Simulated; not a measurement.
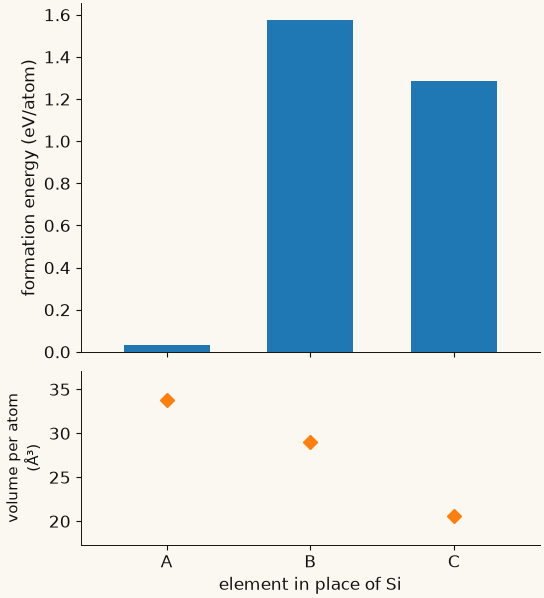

The figure shows the formation energies of the crystals made by putting other elements on the sites of Si, with the volume per atom below, for Si, space group P6_3/mmc (No. 194). The labels are replaced by letters. In alphabetical order the cases are: Ir; Sn; Zr.

Cell as given: a = 3.802 Å, b = 3.802 Å, c = 6.289 Å, α = 90.00°, β = 90.00°, γ = 120.00°; 4 atoms.

Calculation: elements put in turn on all sites of one element of the given relaxed cell, each crystal relaxed again keeping its symmetry; energy over elements is per atom, over the elements' standard states; plane waves with PAW datasets, Γ-centred k mesh; energies extrapolated to zero smearing. Level: LDA, no spin polarisation.

wave cutoff 420 eV.

### Which letter stands for which element in place of Si?

A: Sn (0.04 eV/atom); B: Zr (1.58 eV/atom); C: Ir (1.29 eV/atom).

Timing: 4 timed runs behind this (LDA cell relaxation; inputs of 4 atoms) took 12 to 36 s of wall time each, on one thread of AMD EPYC 9R45 (Zen 5) or Arm Neoverse N1. The hosts were shared, and the program was a development build.
